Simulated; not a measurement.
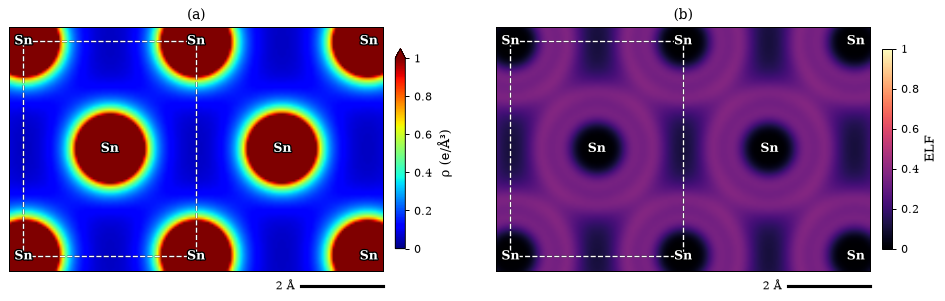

The picture shows: Sn. (a) valence pseudo-density; (b) electron localisation function on the (110) plane of the conventional cell.

Space group Immm; a cell that goes back to a database of computed crystals (as listed there, or changed since), not necessarily the ambient phase; computed pressure about −6 GPa in this cell.

The calculation used DFT PBEsol+D3(BJ), scalar-relativistic, plane waves, PAW.

Core electrons are frozen (PAW), and the valence fields are smoothed inside the atomic spheres.

```cif
data_structure
_symmetry_space_group_name_H-M 'P 1'
_symmetry_Int_Tables_number 1
_cell_length_a 3.6453
_cell_length_b 3.7488
_cell_length_c 4.1965
_cell_angle_alpha 90.000
_cell_angle_beta 90.000
_cell_angle_gamma 90.000
_cell_volume 57.35
loop_
_atom_site_label
_atom_site_type_symbol
_atom_site_fract_x
_atom_site_fract_y
_atom_site_fract_z
_atom_site_occupancy
Sn1 Sn 0.00000 0.00000 0.00000 1
Sn2 Sn 0.50000 0.50000 0.50000 1
```

> Interpret the plot.

The section cuts through Sn sites.
Sn–Sn (3.35 Å): ρ at the midpoint is about 0.15 e/Å³; the ELF is about 0.35 at the midpoint.
Between the atoms the lowest density in this plane is 0.06 e/Å³.

Cost: the PBEsol+D3(BJ) single point behind this took 65 s on one thread of Intel Xeon at 2.5 GHz (Skylake/Cascade Lake), with a peak memory of 0.73 GiB. Launch command: `dft run input.yaml --threads 1 --pin off --max-ram 2560MiB --backend cpu --events-out ev --progress --plain --runs-dir out`. The host was shared, and the program was a development build.
